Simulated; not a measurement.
# Band-structure calculation of AlGa₃N₄ (part 2 of 2)

The same run, continued: AlGa₃N₄ (Pm, 8 atoms in the cell); DFT, r2SCAN, plane waves, PAW, no spin polarisation; cutoff 500 eV, 6×8×6 k-mesh, fixed occupations. The structure derives from a Materials Project entry. The geometry comes from this level: r2SCAN.

Geometry of the input (Å; fractional positions):
```
5.1388  0.0000  0.0001
0.0000  3.1634  0.0000
-0.0036  0.0000  5.4771
Al 0.0006  0.5000  0.6673
Ga 0.4992  0.5000  0.3351
Ga 0.4992  0.0000  0.8315
Ga 0.9999  0.0000  0.1662
N  0.1194  0.5000  0.3406
N  0.1173  0.0000  0.8259
N  0.6203  0.0000  0.1662
N  0.6317  0.5000  0.6673
```

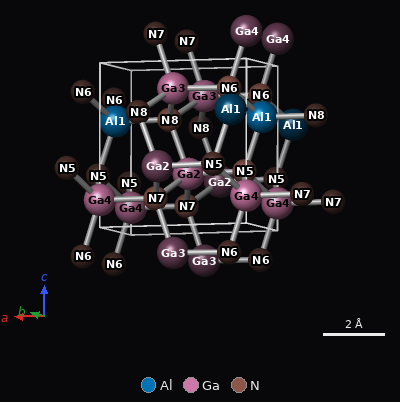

Figure 1. The input geometry (ball-and-stick view of the cell of the calculation, seen at an oblique angle; neighbours outside the cell are drawn fainter; atoms are numbered from 1 in the order of the input). An atom can appear more than once, as a periodic image.

**File bands.tsv, continued**
```
2.559768	-16.140268	-16.019472	-15.431148	-15.196345	-13.700003	-13.680693	-13.602965	-13.601176	-13.569222	-13.553822	-13.524497	-13.496822	-13.458031	-13.420147	-13.405714	-13.397916	-13.340607	-12.289418	-11.999809	-6.193197	-5.942927	-4.136570	-3.829666	-3.023805	-2.558992	-2.073779	-1.855361	-0.799050	-0.635227	-0.575209	-0.335830	5.146247	5.337398	6.816474	7.199464	8.123131	8.475837
3.171115	-15.835487	-15.703824	-15.575853	-15.336352	-13.666598	-13.659477	-13.647446	-13.610534	-13.597570	-13.567784	-13.490108	-13.486104	-13.433665	-13.404695	-13.368248	-13.249256	-13.165742	-12.977747	-12.900636	-4.862091	-4.838146	-4.521990	-3.927353	-2.165419	-1.998176	-1.980310	-1.881079	-1.637777	-1.183661	-1.158115	-1.113177	5.943008	6.012700	6.135296	6.504876	8.186314	8.546005
4.164206	-15.591783	-15.417148	-15.328427	-14.951634	-13.677981	-13.647434	-13.571235	-13.565339	-13.536775	-13.524516	-13.481969	-13.443190	-13.427156	-13.350363	-13.338142	-12.766838	-12.312091	-12.226735	-12.093851	-6.744303	-6.621571	-6.580219	-5.877931	-2.138794	-2.019061	-1.886429	-1.874143	-1.808242	-1.757942	-1.682965	-1.669094	4.983055	5.040084	5.092420	5.516892	7.927263	8.616700
4.737792	-15.588605	-15.410107	-15.328961	-14.978934	-13.639108	-13.619521	-13.580121	-13.571973	-13.558059	-13.515392	-13.502055	-13.477346	-13.408684	-13.397600	-13.383298	-12.759414	-12.365113	-12.215127	-12.112600	-6.024430	-5.970237	-5.965027	-5.190393	-3.407332	-3.405707	-3.377509	-3.285903	-1.752946	-1.484114	-1.456244	-1.431119	6.392008	6.525496	6.642160	6.951368	8.584358	8.697546
5.730883	-16.097553	-15.907248	-15.462283	-15.151042	-13.704064	-13.699590	-13.653848	-13.643037	-13.604884	-13.541001	-13.453028	-13.443811	-13.436875	-13.388933	-13.388444	-13.375012	-13.340061	-12.577079	-12.169769	-6.660241	-6.291672	-4.131027	-3.480698	-2.000082	-1.939235	-1.830353	-1.697824	-0.759416	-0.698008	-0.360217	-0.359646	5.021228	5.101261	5.191811	5.681632	8.480817	8.946345
```

**File rho_z.tsv**
```
# z_ang	rho[e/angstrom^3]
# format = dft-planar-average/11
# lattice	5.138812095	0.000000000	0.000090943
# lattice	0.000000000	3.163448033	0.000000000
# lattice	-0.003615725	0.000000000	5.477108833
# sites	8
# site	13	0.000437435	1.581724017	3.654825465
# site	31	2.563987145	1.581724017	1.835163899
# site	31	2.562448965	0.000000000	4.554077836
# site	31	5.137692852	0.000000000	0.910384171
# site	7	0.612454448	1.581724017	1.865526500
# site	7	0.599875933	0.000000000	4.523726619
# site	7	3.186809486	0.000000000	0.910291020
# site	7	3.243951943	1.581724017	3.654762472
0.000000	1.994325e-1
0.136928	2.181903e-1
0.273856	2.741534e-1
0.410783	3.928168e-1
0.547711	6.269812e-1
0.684639	1.000730e0
0.821567	1.371802e0
0.958494	1.466066e0
1.095422	1.232109e0
1.232350	9.320707e-1
1.369278	8.043105e-1
1.506205	9.172200e-1
1.643133	1.212825e0
1.780061	1.460514e0
1.916989	1.390368e0
2.053916	1.034541e0
2.190844	6.613796e-1
2.327772	4.204571e-1
2.464700	2.937198e-1
2.601627	2.298153e-1
2.738555	2.011748e-1
2.875483	1.979933e-1
3.012411	2.171447e-1
3.149338	2.587668e-1
3.286266	3.192194e-1
3.423194	3.849230e-1
3.560122	4.438380e-1
3.697049	4.942725e-1
3.833977	5.391273e-1
3.970905	5.914062e-1
4.107833	6.964349e-1
4.244760	9.223742e-1
4.381688	1.253877e0
4.518616	1.471618e0
4.655544	1.341258e0
4.792471	9.534036e-1
4.929399	5.873346e-1
5.066327	3.676164e-1
5.203255	2.601660e-1
5.340182	2.118612e-1
```

**File v_z.tsv**
```
# z_ang	v_es[eV]	v_tot[eV]
# format = dft-planar-average/11
# xc	r2scan
# density_cutoff_ev	2000
# datasets	Al=:simpson_from_first_knot:soft:shift=0	Ga=:simpson_from_first_knot:soft:shift=0	N=:simpson_from_first_knot:soft:shift=0
# lattice	5.138812095	0.000000000	0.000090943
# lattice	0.000000000	3.163448033	0.000000000
# lattice	-0.003615725	0.000000000	5.477108833
# sites	8
# site	13	0.000437435	1.581724017	3.654825465
# site	31	2.563987145	1.581724017	1.835163899
# site	31	2.562448965	0.000000000	4.554077836
# site	31	5.137692852	0.000000000	0.910384171
# site	7	0.612454448	1.581724017	1.865526500
# site	7	0.599875933	0.000000000	4.523726619
# site	7	3.186809486	0.000000000	0.910291020
# site	7	3.243951943	1.581724017	3.654762472
0.000000	9.952395e0	1.127771e0
0.136928	9.555699e0	5.013104e-1
0.273856	8.495942e0	-1.058770e0
0.410783	6.975781e0	-3.181724e0
0.547711	5.307314e0	-5.590890e0
0.684639	3.790817e0	-7.797668e0
0.821567	2.650449e0	-9.547380e0
0.958494	1.912473e0	-1.084520e1
1.095422	1.572975e0	-1.169523e1
1.232350	1.501536e0	-1.211909e1
1.369278	1.511728e0	-1.218959e1
1.506205	1.570293e0	-1.207826e1
1.643133	1.675445e0	-1.165325e1
1.780061	1.949233e0	-1.087601e1
1.916989	2.571899e0	-9.706940e0
2.053916	3.609543e0	-8.090984e0
2.190844	5.058280e0	-6.002219e0
2.327772	6.721560e0	-3.638117e0
2.464700	8.294807e0	-1.447617e0
2.601627	9.433009e0	1.928716e-1
2.738555	9.868161e0	9.672628e-1
2.875483	9.614033e0	7.289669e-1
3.012411	8.715006e0	-3.997286e-1
3.149338	7.388240e0	-2.125822e0
3.286266	5.954802e0	-4.250977e0
3.423194	4.646062e0	-6.332120e0
3.560122	3.590296e0	-8.086881e0
3.697049	2.794715e0	-9.533004e0
3.833977	2.180921e0	-1.075136e1
3.970905	1.653649e0	-1.166848e1
4.107833	1.281349e0	-1.219836e1
4.244760	1.166632e0	-1.224075e1
4.381688	1.341537e0	-1.175662e1
4.518616	1.828152e0	-1.087190e1
4.655544	2.739468e0	-9.424839e0
4.792471	4.056845e0	-7.496541e0
4.929399	5.663077e0	-5.141962e0
5.066327	7.323020e0	-2.728734e0
5.203255	8.738247e0	-7.175257e-1
5.340182	9.655598e0	6.589490e-1
```

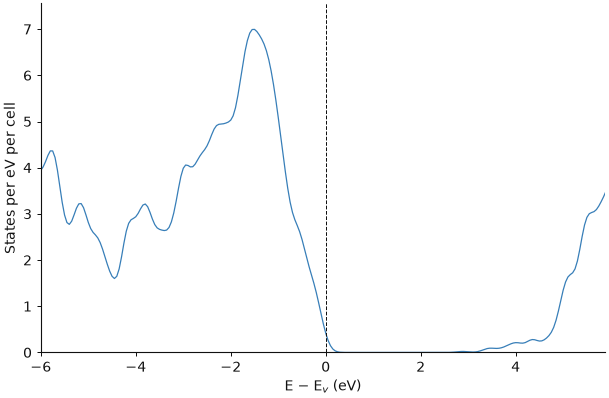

Figure 2. Density of states (the curve is built from the levels of the k mesh with Gaussians 0.3 eV wide, which also blur the band edges), with energies from the valence-band top. There is a gap of 2.89 eV on the k-point mesh. Small ripples come from the finite k-point mesh.

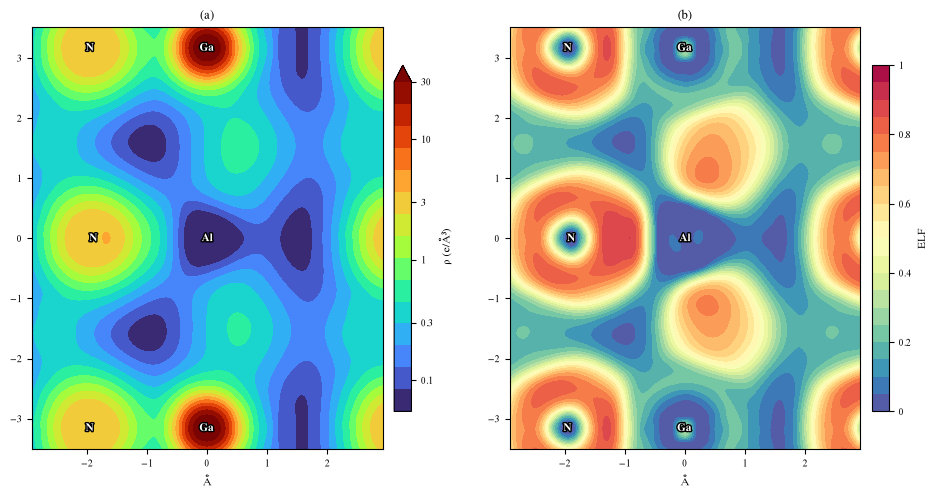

Figure 3. (a) valence electron density; (b) ELF on the (011) plane of the conventional cell. Atoms in the plane: Al, Ga and N. Al–N (1.90 Å): the density is about 0.7 e/Å³ at the midpoint; the ELF peaks at about 0.90 between the atoms, which marks a shared but strongly polarised pair. Ga–N (1.95 Å): ρ is about 0.76 e/Å³ halfway; the ELF is about 0.50 at the midpoint. Away from the nuclei the density in this plane falls to 0.06 e/Å³ at its lowest. The fields are those of the smooth PAW valence density.

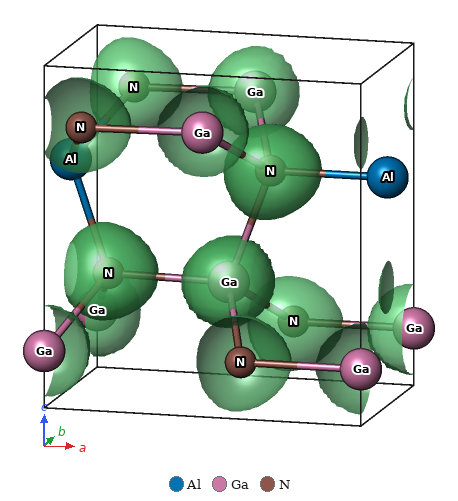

Figure 4. Isosurface of the valence electron density at 1 e/Å³ (green), seen slightly off an axis. Sticks mark near contacts. The outline is the cell set on symmetry axes. At this value the density breaks into separate islands; it holds about 65 % of the electrons treated as valence (semicore included). It is pinched off along the Al–N (1.89 Å) and Ga–N (1.94 Å) contacts. On the grid the lowest density along these lines, outside the cores, is 0.58 e/Å³ (Al–N, 1.89 Å) and 0.74 e/Å³ (Ga–N, 1.94 Å).

**Results in brief**

- outcome: converged
- space group (tolerance 0.01 Å): Pm (6)
- electrons treated: 62
- free energy: −13457.6178 eV
- Fermi energy: 8.901 eV
- gap on the k-point mesh: 2.89 eV
- pressure: 0.00 GPa
- largest force (length of the vector): 0.001 eV/Å
- hardware: 4 threads of Arm Neoverse V1, 24 GiB of memory available, shared host
- wall time: 24 s (CPU time 96 s)
- peak memory: 0.66 GiB
